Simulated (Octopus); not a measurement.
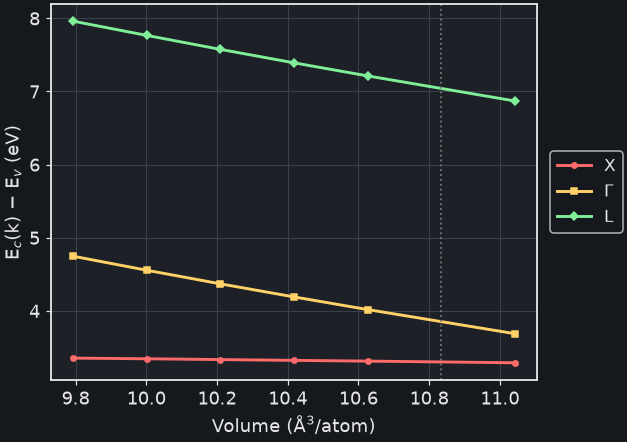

Lowest conduction level at each named k point, counted from the valence-band top at Γ. One run is left out (dotted line).

System: zincblende AlN, space group F-43m, 2 atoms in the primitive cell. The cell is scaled uniformly. Method: PBE, pseudodojo_pbe (PseudoDojo 0.5, PBE), no spin polarisation, no spin-orbit coupling, 10×10×10 k mesh (Octopus 16.4).

| volume | X (eV) | Γ (eV) | L (eV) |
| --- | --- | --- | --- |
| 9.79 Å³/atom | 3.35 | 4.75 | 7.96 |
| 10.00 Å³/atom | 3.34 | 4.55 | 7.77 |
| 10.21 Å³/atom | 3.33 | 4.37 | 7.58 |
| 10.42 Å³/atom | 3.32 | 4.19 | 7.39 |
| 10.63 Å³/atom | 3.31 | 4.02 | 7.21 |
| 11.04 Å³/atom | 3.29 | 3.69 | 6.87 |

### Fill in the row for 10.83 Å³/atom.

Fits through the other points against the logarithm of the volume give 3.30 eV at X, 3.85 eV at Γ and 7.04 eV at L (straight lines). The run itself gives 3.30, 3.85 and 7.04 eV, within 0.01 eV of the estimates.

### What are the deformation potentials dE/d ln V?

Straight lines against ln V have slopes of −0.5 eV at X, −8.8 eV at Γ and −9.1 eV at L.

### Which of these conduction levels is lowest, and does that change?

The lowest is the one at X, over the whole range, so among these points the gap stays indirect.

LDA, GGA and most meta-GGA functionals understate gaps. The usual form of AlN is wurtzite.

Run times: 7 timed runs behind this (PBE equation of state; inputs of 2 atoms) needed 2.5 to 3 min of wall time each (median 2.6 min), on one thread of Arm Neoverse V1. Launch command: `OMP_NUM_THREADS=1 octopus > out.log`. The hosts were shared with other jobs.
